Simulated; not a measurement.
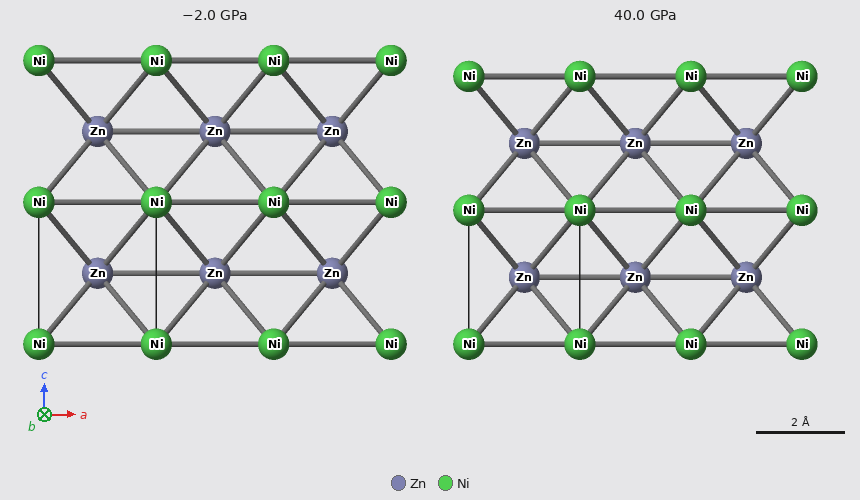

A crystal of ZnNi (set up in P4/mmm), relaxed (cell and atoms) at several target pressures. The picture shows the first and the last member. Style: ball-and-stick. Shown: the cell of the calculation, repeated 3 × 1 × 2 with one cell outlined, along the b axis.

Computed with an electronic-structure code: DFT PBEsol, scalar-relativistic, plane waves, PAW. Set-up: plane-wave cutoff 420 eV; k-point mesh 16 × 16 × 14; occupations gaussian; smearing width 0.1 eV; no spin polarisation; cell and atoms relaxed; force threshold 0.008 eV/Å.

| pressure (GPa) | volume (Å³/atom) | a (Å) | c (Å) |
| --- | --- | --- | --- |
| −2.0 | 11.603 | 2.678 | 3.236 |
| 0.0 | 11.468 | 2.669 | 3.221 |
| 2.0 | 11.337 | 2.658 | 3.208 |
| 5.0 | 11.156 | 2.644 | 3.191 |
| 10.0 | 10.894 | 2.623 | 3.166 |
| 20.0 | ? | ? | ? |
| 40.0 | 9.789 | 2.532 | 3.054 |

Q: Fill in the missing row.

A: Murnaghan's form V = V₀(1 + B′P/B₀)^(−1/B′), with V₀ = 11.468 Å³ from the row at zero pressure, fits the other rows with B₀ = 172 GPa and B′ = 4.58 (largest miss 0.003 Å³). At 20.0 GPa it gives 11.468 × (1 + 4.58 × 20.0/172)^(−1/4.58) = 10.447 Å³ per atom. The calculation gives 10.452 Å³/atom (a = 2.588 Å, c = 3.122 Å). The estimate is 0.005 Å³/atom too low. From the first member to the last: Zn–Zn 2.678 → 2.532 Å, Ni–Ni 2.678 → 2.532 Å, Ni–Zn 2.491 → 2.353 Å.

The whole series:

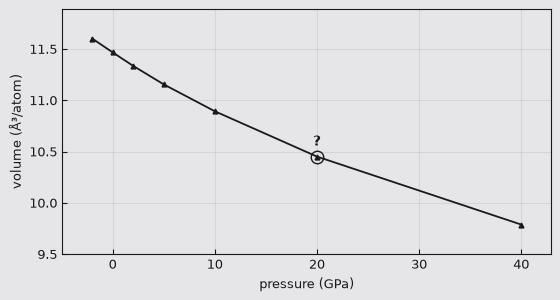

Whether another phase lies lower wasn't checked.

Limits of the set-up: an element that often carries a moment was run without spin polarisation.

Timing: 7 of the runs behind this (inputs of 2 atoms) took 28 to 35 s of wall time each (median 34 s), on one thread of Arm Neoverse V2. Among them: PBEsol cell relaxation, 35 s. Launch command: `dft run input.yaml --threads 1 --pin off --max-ram 2560MiB --backend cpu --events-out ev --progress --plain --runs-dir out`. The hosts were shared with other jobs. The program was a development build.
